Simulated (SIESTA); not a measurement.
System: Te, space group P3_121 (No. 152).

Starting cell:
```
Te
1.0
     4.45400    0.00000    0.00000
    -2.22700    3.85728    0.00000
     0.00000    0.00000    5.92400
Te
3
Cartesian
  1.6279 2.8197 0.0000
  -0.5991 1.0376 3.9493
  1.1981 0.0000 1.9747
```

Computed with SIESTA 5.4.2: DFT in numerical atomic orbitals with pseudopotentials, no spin polarisation; energies at scaled volumes of the given cell, shape and fractions fixed, counted from the fit's minimum, third-order Birch-Murnaghan fit. Level: LDA.

k mesh 7×7×5; occupations Fermi–Dirac; smearing width 0.05 eV; potentials PseudoDojo 0.4 standard, converted to PSML, two zetas on semicore shells; program settings basis DZP, mesh cutoff 500 Ry.

Predict the energy and pressure against volume. The volume takes the values 31.89, 32.57, 33.25, 33.93, 34.60, 35.28, 35.96 Å³/atom.

A third-order Birch–Murnaghan fit gives V0 = 33.48 Å³/atom, B0 = 51.2 GPa and B′ = 4.5. The energy is 13.17 meV/atom at volume 31.89 Å³/atom and 25.78 meV/atom at 35.96 Å³/atom; the lowest computed point is at volume 33.25 Å³/atom (0.26 meV/atom). The pressure falls from 2.79 GPa at volume 31.89 Å³/atom to −3.11 GPa at 35.96 Å³/atom, and changes sign near 33.49 Å³/atom.

```tsv
volume (Å³/atom)	energy (meV/atom)	pressure (GPa)
31.89	13.17	2.79
32.57	4.16	1.50
33.25	0.26	0.36
33.93	0.93	-0.65
34.60	5.68	-1.57
35.28	14.10	-2.38
35.96	25.78	-3.11
```

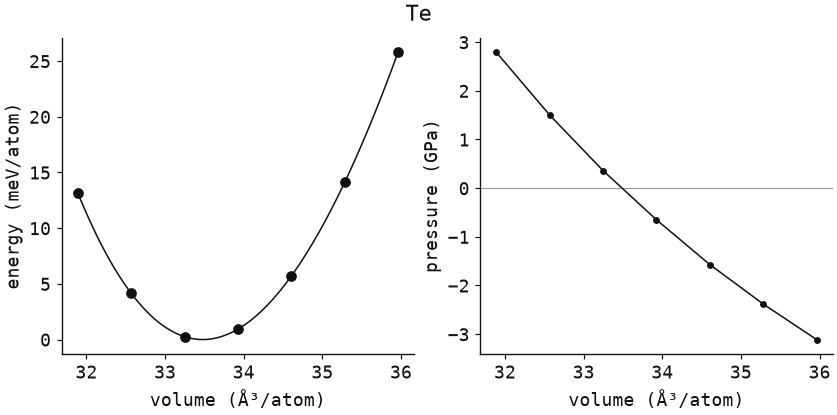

Keep in mind: mulliken charges mean little with such far-reaching orbitals; the atomic fractions, and in a volume scan the shape, are frozen while scaling, which makes layered, chain and framework solids too stiff.

Timing: a run of the LDA equation of state behind this (3 atoms in its input) needed 1.8 min (wall time) on one thread of Intel Xeon 6975P-C (Granite Rapids). The host was shared with other jobs, which can slow a run.
